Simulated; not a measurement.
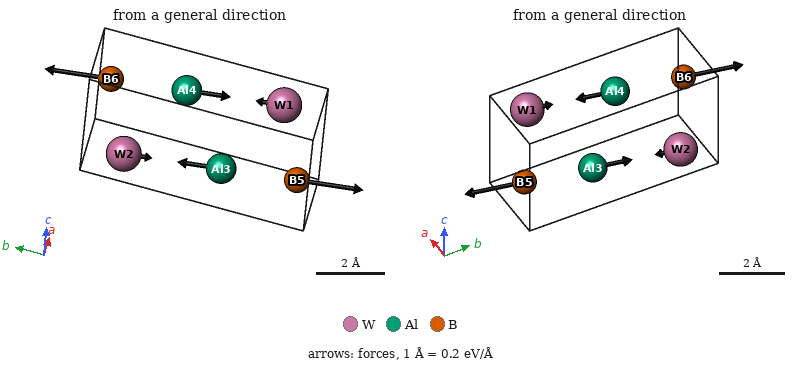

An orthographic spheres-only view of the structure, from two general directions. The lines enclose the simulation cell; boundary atoms appear with their images. The arrows are the computed forces on the atoms.

System: AlBW. Results below were computed with DFT, PAW plane waves, PBE; the settings were a 420 eV plane-wave basis, an 8×8×8 sampling of the Brillouin zone, Fermi-Dirac smearing of 0.1 eV, no spin polarisation.

Question: Is the structure at a minimum of the energy?

Answer: No. The atoms still feel forces of up to about 0.33 eV/Å, far above a usual threshold of 0.01 to 0.03 eV/Å.

Question: Which atom has the biggest force on it?

Answer: B5 and B6, about 0.33 eV/Å.

The model is a structure as deposited in the Crystallography Open Database, scaled to 101.0 % of the listed volume; its atoms and cell weren't optimised. A calculation with the program used it as input.

The run behind this (6 atoms in its input) took 85 s on one thread (processor not recorded). The program was a development build.
